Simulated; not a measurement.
Cell and atoms:

```
La Al Ge
1.0
     4.35081    0.00000    0.00000
    -2.17540    3.76791    0.00000
     0.00000    0.00000    7.07726
La Al Ge
1 2 2
Direct
  0.00000 0.00000 0.00000
  0.33333 0.66667 0.63830
  0.66667 0.33333 0.36170
  0.33333 0.66667 0.27062
  0.66667 0.33333 0.72938
```

### What would you see if this were drawn?

The formula is LaAl2Ge2. It is primitive hexagonal, space group P-3m1 (No. 164). It belongs to the family called CaAl₂Si₂ type. One cell contains 1 La, 2 Al, 2 Ge, 5 atoms in all. La sits among six Ge in an octahedral arrangement at 3.16 Å. Al bonds to four Ge in a distorted tetrahedral arrangement at 2.59 to 2.60 Å. Each Ge atom is coordinated by four Al and three La (2.59 to 2.60 Å to Al, 3.16 Å to La). The bonds build a three-dimensional framework.

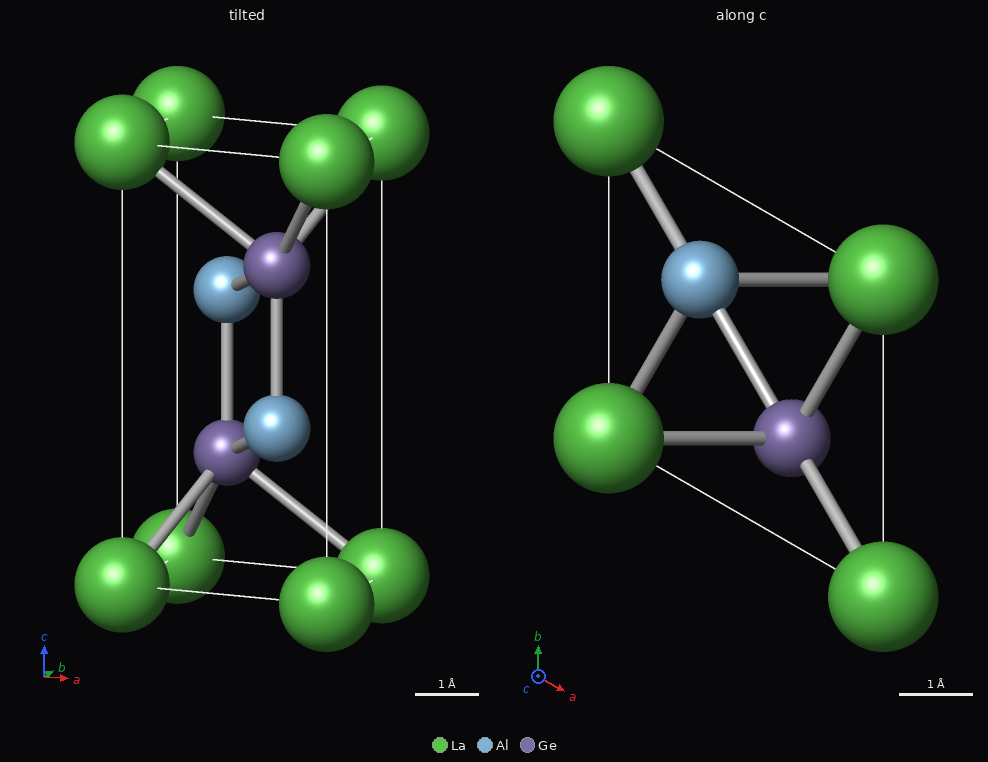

The crystal in a ball-and-stick representation, seen slightly off an axis and along the c axis. The conventional unit cell is outlined; an atom on or near a face, edge or corner is repeated at each equivalent position.

The model was built from a structure as deposited in the Crystallography Open Database. It was relaxed at fixed volume with DFT PBE, spin-orbit coupling, plane waves, PAW.

The PBE fixed-volume relaxation with spin-orbit coupling behind this (5 atoms in its input) took 46 s (wall time) on 4 threads of Arm Neoverse V1, with a peak memory of 1.1 GiB. Command: `dft run input.yaml --threads 4 --pin off --max-ram 8192MiB --backend cpu --events-out ev --progress --plain --runs-dir out`. The host was shared, so the time is rough. The program was a development build.
